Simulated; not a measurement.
# What a change does: single-point calculation on Ca2ZnN2

System: Ca2ZnN2 (I4/mmm, 5 atoms in the cell).
Method of run 1: DFT LDA, scalar-relativistic, plane waves, PAW, no spin polarisation.

The structure derives from an entry of the Crystallography Open Database. Text and figures count atoms from 1; the logs count them from 0 in places.

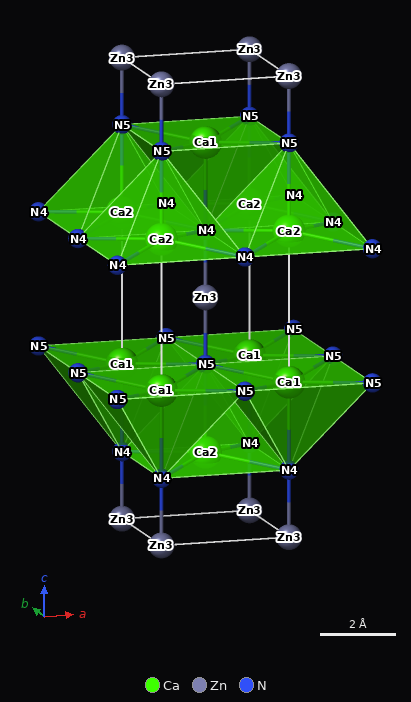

Figure 1. The structure (polyhedral view of the cell 2 times as large as that of the calculation, set on its symmetry axes, seen slightly off an axis; polyhedra are completed across the faces of the cell; atoms are numbered from 1 in the order of the input).

### Input, run 1
```yaml
crystal:
  lattice:
    - [-1.79175, 1.79175, 6.32915]
    - [1.79175, -1.79175, 6.32915]
    - [1.79175, 1.79175, -6.32915]
  atoms:
    - { symbol: Ca, position: [0.336, 0.336, 0.0] }
    - { symbol: Ca, position: [0.664, 0.664, 0.0] }
    - { symbol: Zn, position: [0.0, 0.0, 0.0] }
    - { symbol: "N", position: [0.1455, 0.1455, 0.0] }
    - { symbol: "N", position: [0.8545, 0.8545, 0.0] }
basis:
  ecutwfc: 420
kpoints:
  mp_grid: { grid: [10, 10, 10] }
hamiltonian:
  xc: lda
scf:
  occupations: { method: gaussian, width: 0.05 }
output:
  forces: true
  stress: true
  eigenvalues: true
```

Launched with:
```bash
dft run input.yaml --threads 1 --pin off --max-ram 1228MiB --backend cpu --events-out ev --progress --plain --runs-dir out
```

Hardware: 1 thread of an x86-64 CPU, shared host.

### Output, shortened to warnings, some set-up lines, iterations and results (run 1)
```
Basis set: ecut = 420 eV, 1581 PW (Γ), FFT grids on a1+a3, a2+a3, a3
Symmetry: 16 space group operations
k-points: 102 of 1000
Initial density: superposition of atomic densities (neutral atoms: chi_scale 0, normalization atom), corrected by the library's trained network
[...]
SCF iter   1: F=—  HF=-7543.396437 eV  |F-HF|=—  |Δ(HF+E_count)|=         —  Δρ=1.09e-2  dr2=1.24e-1  ethr=1.77e-3  ⟨swp⟩=8.6  Hψ=14494  notcnv=0
SCF iter   2: F=—  HF=-7543.371133 eV  |F-HF|=—  |Δ(HF+E_count)|=   2.53e-2  Δρ=3.61e-3  dr2=1.15e-2  ethr=2.95e-4  ⟨swp⟩=2.0  Hψ=4224  notcnv=0  defer=97
SCF iter   3: F=—  HF=-7543.368391 eV  |F-HF|=—  |Δ(HF+E_count)|=   2.74e-3  Δρ=1.18e-3  dr2=7.23e-4  ethr=2.73e-5  ⟨swp⟩=2.0  Hψ=3146  notcnv=0
SCF iter   4: F=—  HF=-7543.368264 eV  |F-HF|=—  |Δ(HF+E_count)|=   1.27e-4  Δρ=5.09e-4  dr2=1.38e-4  ethr=1.72e-6  ⟨swp⟩=2.0  Hψ=3728  notcnv=0
SCF iter   5: F=—  HF=-7543.368189 eV  |F-HF|=—  |Δ(HF+E_count)|=   7.48e-5  Δρ=1.08e-4  dr2=8.32e-6  ethr=3.28e-7  ⟨swp⟩=2.0  Hψ=3838  notcnv=0
SCF iter   6: F=—  HF=-7543.368192 eV  |F-HF|=—  |Δ(HF+E_count)|=   2.62e-6  Δρ=3.41e-5  dr2=6.43e-7  ethr=1.98e-8  ⟨swp⟩=2.1  Hψ=3275  notcnv=0
SCF iter   7: F=-7543.368192 eV  HF=-7543.368192 eV  |F-HF|=1.64e-8  |Δ(HF+E_count)|=   1.61e-7  Δρ=7.15e-6  dr2=2.98e-8  ethr=2.38e-10  ⟨swp⟩=5.4  Hψ=10762  notcnv=0
SCF 1 converged in 7 iterations: F = -7543.368192 eV  dr2 = 2.98e-8
SCF converged after 7 iterations
Free energy (F): -7543.368192 eV
Harris-Foulkes:  -7543.368192 eV  (|F-HF|=1.64e-8)
Internal energy: -7543.368192 eV  (E = F + TS)
E sigma→0 (E₀):  -7543.368192 eV
Fermi energy:    8.100047 eV
--- Per-component energies (eV) ---
  E_band       = -217.253801
  E_kinetic    = 943.632370
  E_local      = -3517.065301  (includes V_loc(G=0)·N_el)
  E_nonlocal   = 838.838303
  E_hartree    = 1311.561010
  E_xc         = -526.389402
  E_vxc        = -547.294833  (∫ρ·V_xc dr)
  E_paw        = -3617.732145  (= ΣΔE_a)
  E_vpaw       = -558.485796  (= ΣTr[D̂ρ^β])
  E_aug_tail   = -0.000194  (compensation charges beyond the density's cutoff)
  E_ewald      = -2978.496395
  E_core_change = 2.283561  (= ΣΔE_core)
  E_smearing   = -0.000000  (= −TS)
  E_closure    = 0.000000  (closes the sum)
  Σ components = -7543.368192   (vs F -7543.368192, Δ=0.00e0)
--- Forces (eV/Å), atoms counted from 1 ---
  atom   1  Ca     0.00000000     0.00000000    -0.08942614
  atom   2  Ca     0.00000000     0.00000000     0.08942614
  atom   3  Zn     0.00000000     0.00000000     0.00000000
  atom   4  N      0.00000000     0.00000000    -0.30176520
  atom   5  N      0.00000000    -0.00000000     0.30176520
  max |Σ_I F_I| component: 5.55e-17 eV/Å
--- Stress (GPa, compression-positive) ---
       -5.451971       0.000000       0.000000
        0.000000      -5.451971       0.000000
        0.000000      -0.000000      -9.810305
  P = ⅓ Tr σ = -6.9047 GPa (-69.047 kbar)
```

For run 2 the input was changed thus:
```diff
-  mp_grid: { grid: [10, 10, 10] }
+  mp_grid: { grid: [12, 12, 12] }
```

How does run 2 compare with run 1?

The energy doesn't change within 0.01 meV per atom. The number of SCF iterations is the same. The irreducible k-points go from 102 to 163.

### Output, shortened to warnings, some set-up lines, iterations and results (run 2)
```
Basis set: ecut = 420 eV, 1581 PW (Γ), FFT grids on a1+a3, a2+a3, a3
Symmetry: 16 space group operations
k-points: 163 of 1728
Initial density: superposition of atomic densities (neutral atoms: chi_scale 0, normalization atom), corrected by the library's trained network
[...]
SCF iter   1: F=—  HF=-7543.396439 eV  |F-HF|=—  |Δ(HF+E_count)|=         —  Δρ=1.09e-2  dr2=1.24e-1  ethr=1.77e-3  ⟨swp⟩=8.6  Hψ=23062  notcnv=0
SCF iter   2: F=—  HF=-7543.371153 eV  |F-HF|=—  |Δ(HF+E_count)|=   2.53e-2  Δρ=3.62e-3  dr2=1.16e-2  ethr=2.94e-4  ⟨swp⟩=2.0  Hψ=6761  notcnv=0  defer=159
SCF iter   3: F=—  HF=-7543.368401 eV  |F-HF|=—  |Δ(HF+E_count)|=   2.75e-3  Δρ=1.17e-3  dr2=7.11e-4  ethr=2.76e-5  ⟨swp⟩=2.0  Hψ=5059  notcnv=0
SCF iter   4: F=—  HF=-7543.368274 eV  |F-HF|=—  |Δ(HF+E_count)|=   1.26e-4  Δρ=4.93e-4  dr2=1.32e-4  ethr=1.69e-6  ⟨swp⟩=2.0  Hψ=5937  notcnv=0
SCF iter   5: F=—  HF=-7543.368205 eV  |F-HF|=—  |Δ(HF+E_count)|=   6.93e-5  Δρ=1.09e-4  dr2=8.66e-6  ethr=3.13e-7  ⟨swp⟩=2.0  Hψ=6144  notcnv=0
SCF iter   6: F=—  HF=-7543.368206 eV  |F-HF|=—  |Δ(HF+E_count)|=   1.02e-6  Δρ=3.49e-5  dr2=6.66e-7  ethr=2.06e-8  ⟨swp⟩=2.4  Hψ=5752  notcnv=0
SCF iter   7: F=-7543.368206 eV  HF=-7543.368206 eV  |F-HF|=1.72e-8  |Δ(HF+E_count)|=   1.75e-7  Δρ=7.29e-6  dr2=3.10e-8  ethr=2.38e-10  ⟨swp⟩=5.5  Hψ=17387  notcnv=0
SCF 1 converged in 7 iterations: F = -7543.368206 eV  dr2 = 3.10e-8
SCF converged after 7 iterations
Free energy (F): -7543.368206 eV
Harris-Foulkes:  -7543.368206 eV  (|F-HF|=1.72e-8)
Internal energy: -7543.368206 eV  (E = F + TS)
E sigma→0 (E₀):  -7543.368206 eV
Fermi energy:    8.099969 eV
--- Per-component energies (eV) ---
  E_band       = -217.253927
  E_kinetic    = 943.632181
  E_local      = -3517.065361  (includes V_loc(G=0)·N_el)
  E_nonlocal   = 838.838544
  E_hartree    = 1311.561024
  E_xc         = -526.389351
  E_vxc        = -547.294768  (∫ρ·V_xc dr)
  E_paw        = -3617.732215  (= ΣΔE_a)
  E_vpaw       = -558.485967  (= ΣTr[D̂ρ^β])
  E_aug_tail   = -0.000194  (compensation charges beyond the density's cutoff)
  E_ewald      = -2978.496395
  E_core_change = 2.283561  (= ΣΔE_core)
  E_smearing   = -0.000000  (= −TS)
  E_closure    = -0.000000  (closes the sum)
  Σ components = -7543.368206   (vs F -7543.368206, Δ=0.00e0)
--- Forces (eV/Å), atoms counted from 1 ---
  atom   1  Ca     0.00000000    -0.00000000    -0.08942764
  atom   2  Ca    -0.00000000     0.00000000     0.08942764
  atom   3  Zn     0.00000000     0.00000000    -0.00000000
  atom   4  N      0.00000000    -0.00000000    -0.30173921
  atom   5  N      0.00000000     0.00000000     0.30173921
  max |Σ_I F_I| component: 4.12e-18 eV/Å
--- Stress (GPa, compression-positive) ---
       -5.452268      -0.000000      -0.000000
       -0.000000      -5.452268      -0.000000
        0.000000       0.000000      -9.810188
  P = ⅓ Tr σ = -6.9049 GPa (-69.049 kbar)
```

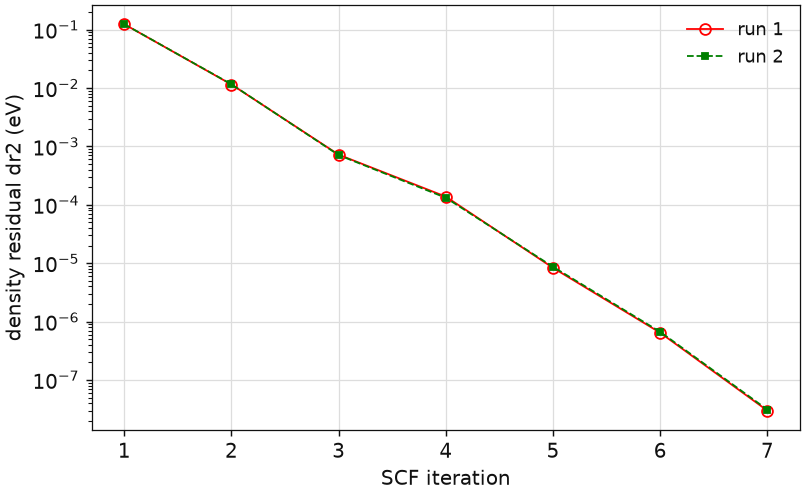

Figure 2. Convergence of the two runs: density residual dr2 against the SCF iteration. Run 1 takes 7 iterations in all, and run 2 takes 7.

### The two runs side by side

| quantity | run 1 | run 2 |
| --- | --- | --- |
| outcome | converged | converged |
| free energy per atom (eV) | −1508.6736 | −1508.6736 |
| gap on the mesh (eV) | 0.71 | 0.71 |
| pressure (GPa) | −6.90 | −6.90 |
| largest force (eV/Å) | 0.302 | 0.302 |
| SCF iterations | 7 | 7 |
| irreducible k-points | 102 | 163 |
| plane waves at Γ | 1581 | 1581 |
| wall time (shared host) | 12 s | 21 s |
